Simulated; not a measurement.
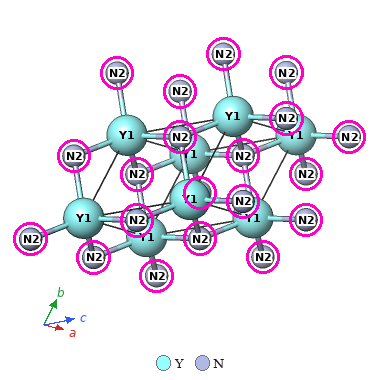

The system is YN (F-43m, No. 216; 2 atoms in the cell); the picture shows the reference structure. Atom N2 is moved over a plane while all other atoms and the cell stay fixed (its periodic images move with it) (x, y and z along the cube axes). First axis: shift of N2 along the Cartesian direction [1 1 0]. Second axis: shift of N2 along z. Grid: 5 × 5 points; 12 points were computed and 11 follow by symmetry. At 2 points there is no value. Points are written as (first, second). Energies are in eV per cell, from the lowest grid point. The reference cell is the one listed in the database, not relaxed at this level. The calculation used DFT r2SCAN, scalar-relativistic, plane waves, PAW. Settings: cutoff 500 eV, k-mesh 10×10×10, gaussian smearing 0.05 eV, no spin polarisation.

Its coordinates:

```yaml
crystal:
  lattice:
    - [0.00000, 2.64799, 2.64799]
    - [2.64799, 0.00000, 2.64799]
    - [2.64799, 2.64799, 0.00000]
  atoms:
    - { symbol: Y, position: [0.00000, 0.00000, 0.00000] }
    - { symbol: N, position: [0.75000, 0.75000, 0.75000] }
```

Range: shift of N2 along the Cartesian direction [1 1 0] from −0.30 to 0.30 Å; shift of N2 along z from −0.30 to 0.30 Å.

Question: Predict the map.

Answer: The lowest grid point is at (0.00 Å, 0.00 Å). It is the only kind of minimum in the scanned range. The highest grid point, (−0.30 Å, 0.30 Å), lies 1.15 eV above the lowest. Near the minimum the well is nearly round, with a curvature of about 8.1 eV/Å².

```csv
"second ↓, first →",−0.30,−0.15,0.00,0.15,0.30
0.30,1.15,0.56,0.37,0.56,1.15
0.15,0.65,–,0.09,–,0.65
0.00,0.38,0.09,0.00,0.09,0.38
−0.15,0.33,0.15,0.09,0.15,0.33
−0.30,0.48,0.39,0.37,0.39,0.48
```

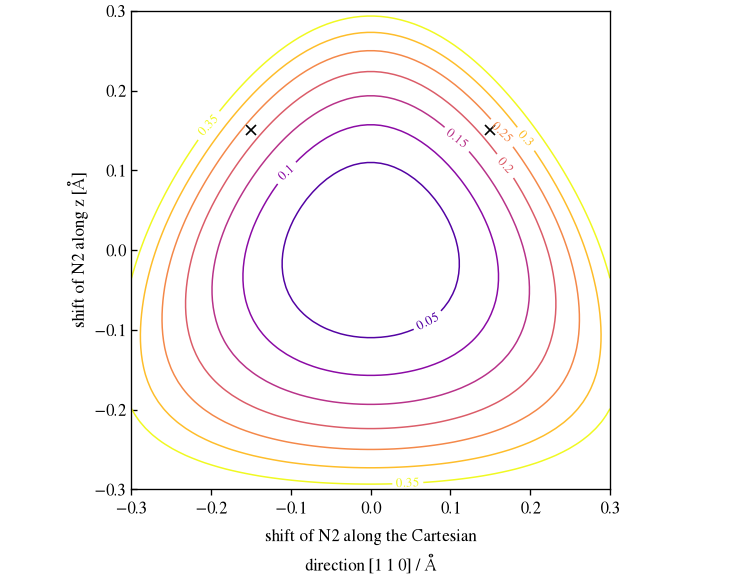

Drawn: contour lines labelled in eV (none above 0.35), crosses at grid points without a value. Between grid points the surface is interpolated.
